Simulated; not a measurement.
```xyz
16
Lattice="8.1474 0.0000 0.0000 -4.0737 7.0558 0.0000 0.0000 0.0000 20.1577" Properties=species:S:1:pos:R:3 pbc="T T T"
Ge    4.0737    2.3519    8.0000
Ge    2.0369    5.8798    8.0000
Ge    0.0000    2.3519    8.0000
Ge   -2.0368    5.8798    8.0000
Ge    2.0368    3.5279    8.8315
Ge    4.0737    0.0000    8.8315
Ge   -2.0368    3.5279    8.8315
Ge    0.0000    0.0000    8.8315
Ge   -2.0368    3.5279   11.4546
Ge    0.0000    0.0000   11.4546
Ge    2.0368    3.5279   11.4546
Ge    4.0737    0.0000   11.4546
Ge    4.0737    4.7039   12.2234
Ge    6.1105    1.1760   12.2234
Ge    0.0000    4.7039   12.2234
Ge    2.0368    1.1760   12.2234
```

The calculation used DFT PBE, scalar-relativistic, plane waves, PAW.

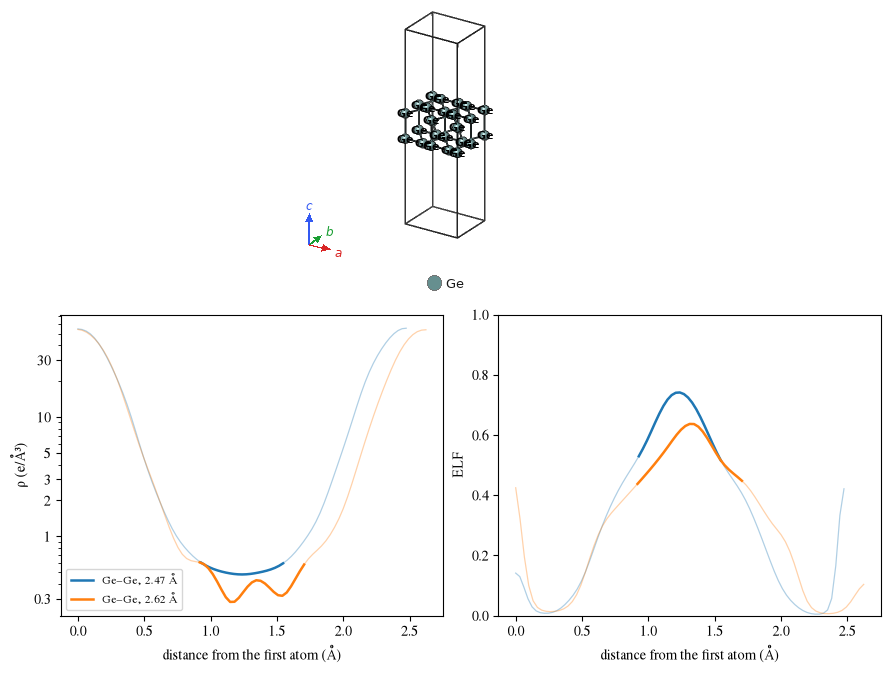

Ge (slab). Valence charge density (pseudo) and electron localisation function along straight lines between neighbouring atoms. Thin, pale parts lie inside the atomic spheres. The structure is drawn too.

The density is the valence pseudo-density of a PAW calculation; it isn't the true density close to the nuclei.

What can be read from the curves?

Ge–Ge (2.47 Å): the density is about 0.48 e/Å³ at the midpoint; the ELF peaks at about 0.75 between the atoms.
Ge–Ge (2.62 Å): ρ is about 0.41 e/Å³ halfway; the ELF peaks at about 0.65 between the atoms.

A run of the PBE relaxation behind this (16 atoms in its input) took 55 s of wall time on 4 threads of Arm Neoverse V1, with a peak memory of 2.1 GiB. Command: `dft run input.yaml --threads 4 --pin off --max-ram 12288MiB --backend cpu --events-out ev --progress --plain --runs-dir out`. The host was shared with other jobs. The program was a development build.
